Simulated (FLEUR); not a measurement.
# A series of single points on Al$_{2}$Ru

System: Al$_{2}$Ru (I4/mmm, 3 atoms in the cell).
Method: Kohn-Sham DFT of a periodic cell, PBEsol, all-electron, no spin polarisation (FLEUR MaX-R8.1 (later development tree)).

The 7 runs differ only in the geometry, by an even scaling of the cell at fixed fractional positions. The structure derives from a Materials Project entry.

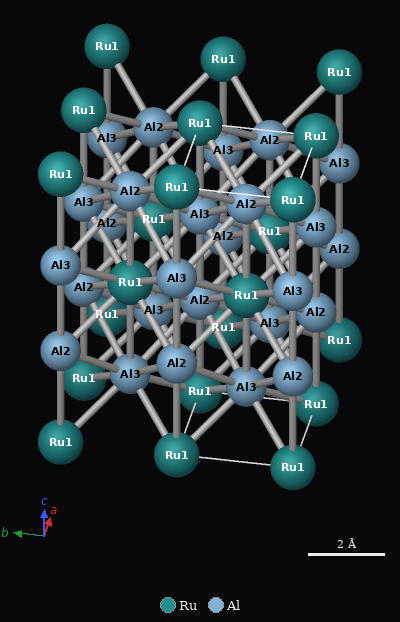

Figure 1. The structure of run 4 (ball-and-stick view of the cell 2 times as large as that of the calculation, set on its symmetry axes, repeated 2 × 2 × 1, seen at an oblique angle; atoms are numbered from 1 in the order of the input).

## Input of run 4
```
<?xml version="1.0" encoding="UTF-8" standalone="no"?>
<fleurInput fleurInputVersion="0.39">
   <comment>
      Al2Ru                                                                                               
   </comment>
   <calculationSetup>
      <cutoffs Kmax="5.21" Gmax="16.2" GmaxXC="16.2" numbands="0"/>
      <scfLoop itmax="60" minDistance="0.00001" maxIterBroyd="15" imix="Anderson" alpha="0.05" precondParam="0.0" spinf="2.0" sdNocoIR="T"/>
      <coreElectrons ctail="T" frcor="F" kcrel="0" coretail_lmax="0"/>
      <xcFunctional name="PBEs" relativisticCorrections="F"/>
      <magnetism jspins="1"/>
      <soc l_soc="F" theta="0.0" phi="0.0" spav="F"/>
      <expertModes spex="0" secvar="F"/>
      <geometryOptimization l_f="T" forcealpha="1.0" forcemix="BFGS" epsdisp="0.0005" epsforce="0.0002"/>
      <ldaU l_linMix="F" mixParam="0.05" spinf="1.0"/>
   </calculationSetup>
   <cell>
      <bzIntegration valenceElectrons="38.0" mode="hist" fermiSmearingEnergy="0.00183747">
         <kPointListSelection listName="default-1"/>
         <!-- k-points included here -->
         <xi:include xmlns:xi="http://www.w3.org/2001/XInclude" href="kpts.xml"> </xi:include>
      </bzIntegration>
      <!-- symmetry operations included here -->
      <xi:include xmlns:xi="http://www.w3.org/2001/XInclude" href="sym.xml"> </xi:include>
      <bulkLattice scale="1.0">
         <bravaisMatrix>
            <row-1>   -2.9487695007046537     2.9487695007046537     7.9780563164053158</row-1>
            <row-2>    2.9487695007046537    -2.9487695007046537     7.9780563164053158</row-2>
            <row-3>    2.9487695007046537     2.9487695007046537    -7.9780563164053158</row-3>
         </bravaisMatrix>
      </bulkLattice>
   </cell>
   <atomSpecies>
      <species name="Ruthenium (Ru)" element="Ru" atomicNumber="44">
         <mtSphere radius="2.51" gridPoints="853" logIncrement="0.015"/>
         <atomicCutoffs lmax="10" lnonsphr="10"/>
         <electronConfig flipSpins="F">
            <coreConfig>(1s1/2) (2s1/2) (2p1/2) (2p3/2) (3s1/2) (3p1/2) (3p3/2) (3d3/2) (3d5/2)</coreConfig>
            <valenceConfig>(4s1/2) (4p1/2) (4p3/2) (5s1/2) (4d3/2) (4d5/2)</valenceConfig>
            <stateOccupation state="(5s1/2)" spinUp="0.500000" spinDown="0.500000"/>
            <stateOccupation state="(4d3/2)" spinUp="1.400000" spinDown="1.400000"/>
            <stateOccupation state="(4d5/2)" spinUp="2.100000" spinDown="2.100000"/>
         </electronConfig>
         <energyParameters s="5" p="5" d="4" f="4"/>
         <lo type="SCLO" l="0" n="4" eDeriv="0"/>
         <lo type="SCLO" l="1" n="4" eDeriv="0"/>
         <lo type="SCLO" l="1" n="4" eDeriv="1"/>
         <lo type="SCLO" l="2" n="4" eDeriv="2"/>
         <lo type="SCLO" l="3" n="4" eDeriv="2"/>
      </species>
      <species name="Aluminum (Al)" element="Al" atomicNumber="13">
         <mtSphere radius="1.88" gridPoints="641" logIncrement="0.018"/>
         <atomicCutoffs lmax="8" lnonsphr="8"/>
         <electronConfig flipSpins="F">
            <coreConfig>(1s1/2)</coreConfig>
            <valenceConfig>(2s1/2) (2p1/2) (2p3/2) (3s1/2) (3p1/2) (3p3/2)</valenceConfig>
            <stateOccupation state="(3p1/2)" spinUp="0.166667" spinDown="0.166667"/>
            <stateOccupation state="(3p3/2)" spinUp="0.333333" spinDown="0.333333"/>
         </electronConfig>
         <energyParameters s="3" p="3" d="3" f="4"/>
         <lo type="SCLO" l="0" n="2" eDeriv="0"/>
         <lo type="SCLO" l="1" n="2" eDeriv="0"/>
         <lo type="SCLO" l="2" n="3" eDeriv="2"/>
         <lo type="SCLO" l="3" n="4" eDeriv="2"/>
      </species>
   </atomSpecies>
   <atomGroups>
      <atomGroup species="Ruthenium (Ru)">
         <relPos label="                   1">.0000000000 .0000000000 .0000000000</relPos>
         <force calculate="T" relaxXYZ="TTT"/>
      </atomGroup>
      <atomGroup species="Aluminum (Al)">
         <relPos label="                   2">.3407978100 .3407978100 .0000000000</relPos>
         <relPos label="                   3">-.3407978100 -.3407978100 .0000000000</relPos>
         <force calculate="T" relaxXYZ="TTT"/>
      </atomGroup>
   </atomGroups>
   <output dos="F" band="F" slice="F">
      <checks vchk="F" cdinf="F"/>
      <bandDOS minEnergy="-.5*Htr" maxEnergy="0.5*Htr" sigma="0.015" storeEVData="T"/>
      <vacuumDOS vacdos="F" integ="F" star="F" nstars="0" locx1="0.0" locy1="0.0" locx2="0.0" locy2="0.0" nstm="0" tworkf="0.0"/>
      <unfoldingBand unfoldBand="F" supercellX="1" supercellY="1" supercellZ="1"/>
      <plotting iplot="0" polar="F">
         <plot TwoD="T" vec1="  1.0  0.0  0.0" vec2="  0.0  1.0  0.0" vec3="  0.0  0.0  1.0" zero="  0.0  0.0  0.0" file="plot"/>
      </plotting>
      <chargeDensitySlicing numkpt="0" minEigenval="0.0" maxEigenval="0.0" nnne="0" pallst="F"/>
      <specialOutput eonly="F"/>
      <moessbauerParams electricFieldGradient="T" isomerShift="T" coreHyperfine="T" valenceHyperfine="T"/>
      <magneticCircularDichroism mcd="F" energyLo="-10.0" energyUp="0.0"/>
   </output>
  <!-- We include the file relax.xml here to enable relaxations (see documentation) -->
  <xi:include xmlns:xi="http://www.w3.org/2001/XInclude" href="relax.xml"> <xi:fallback/> </xi:include>
</fleurInput>
```

Command:
```bash
inpgen -f crystal.txt -profile fastHighL; fleur_MPI
```

Run 2 has the same physical settings and fractional positions; its lattice vectors (Å) are:
```
  -1.539332    1.539332    4.164747
   1.539332   -1.539332    4.164747
   1.539332    1.539332   -4.164747
```

## Results, with one run withheld

```csv
run,volume per atom (Å³),"free energy per atom, from the lowest run given (meV)"
1,12.884,28.59
2,13.158,?
3,13.432,2.39
4,13.706,0.00
5,13.980,3.79
6,14.255,13.12
7,14.529,27.44
```

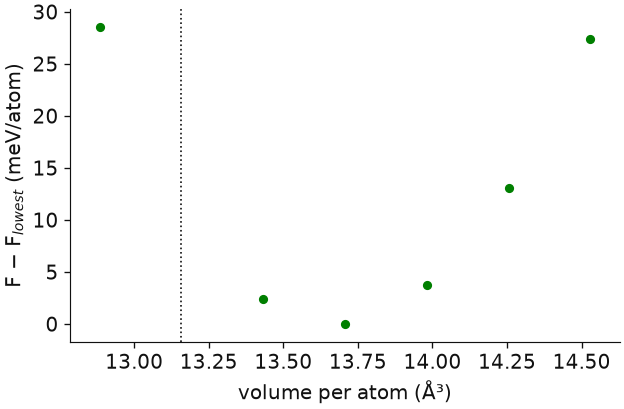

Figure 2. Free energy per atom of the runs given; the dotted line marks run 2.

Estimate the energy of run 2 from the others.

A cubic polynomial in V^(−2/3) (the Birch–Murnaghan form), fitted to the 6 runs given, misses them by at most 0.01 meV per atom. With x = V^(−2/3) − 0.17398 Å⁻², it reads F = 0.44099 − 1059.9 x + 5.7021e+05 x² + 6.4692e+05 x³ (meV per atom). At run 2 it gives 11.66 meV per atom, and the run itself gives 11.67. The fit has its minimum at 13.671 Å³ per atom, where V d²F/dV² gives 182 GPa. Cell shape and fractional positions are held, so this is the stiffness under even scaling; the relaxed bulk modulus wasn't computed.

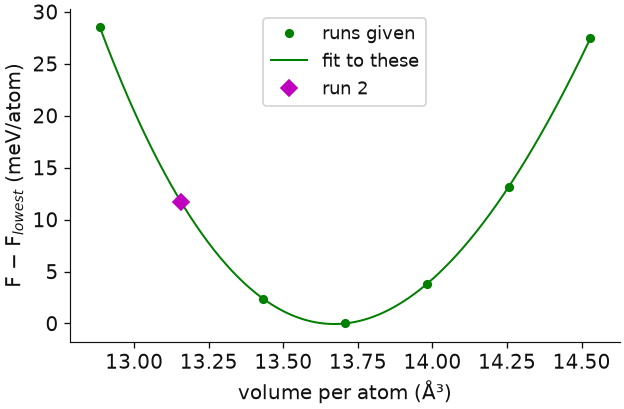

Figure 3. The fit and the withheld run.

## Output (run 2)
```
Welcome to FLEUR        (www.flapw.de)
      MaX-Release 8.1          (www.max-centre.eu)

 ========== k-point set info ==========
 Selected k-point list: default-1
 k-point list type: mesh
 12 x 12 x 12
 Number of k points: 163

 ------------Calculation Setup---------------------------
 Number of MPI-tasks      :            1
 Number of PE/node        :            1
 Number of OMP-threads    :            1
 Most efficient MPI parallelization for:
           1         163
 Additional eigenvalue parallelization possible
 Number of basis functions:          752
 Approximate size of matrices (H+S) per k-point:         0.008 GB
 --------------------------------------------------------

 Iteration:     1   Distance:      15.51098458 me/bohr^3

 Iteration:     2   Distance:      13.01277135 me/bohr^3

 Iteration:     3   Distance:       6.21715680 me/bohr^3

 Iteration:     4   Distance:       4.33300678 me/bohr^3

 Iteration:     5   Distance:       1.81543568 me/bohr^3

 Iteration:     6   Distance:       0.48965830 me/bohr^3

 Iteration:     7   Distance:       0.61083507 me/bohr^3

 Iteration:     8   Distance:       0.06393884 me/bohr^3

 Iteration:     9   Distance:       0.05739146 me/bohr^3

 Iteration:    10   Distance:       0.00861883 me/bohr^3

 Iteration:    11   Distance:       0.01339000 me/bohr^3

 Iteration:    12   Distance:       0.00107140 me/bohr^3

 Iteration:    13   Distance:       0.00026052 me/bohr^3

 Iteration:    14   Distance:       0.00015099 me/bohr^3

 Iteration:    15   Distance:       0.00001155 me/bohr^3

 Iteration:    16   Distance:       0.00001008 me/bohr^3

 Iteration:    17   Distance:       0.00000524 me/bohr^3

 ********************************************************************
 Run finished successfully
 Stop message:
   all done
 ********************************************************************
```

Wall time of the runs with 3 atoms in the input: PBEsol equation of state (6 runs), 7.4 to 9.6 min each; PBEsol single point, 13 min. They ran on one thread of AMD EPYC 7R43 (Zen 3). This isn't a like-for-like benchmark. The hosts were shared with other jobs.
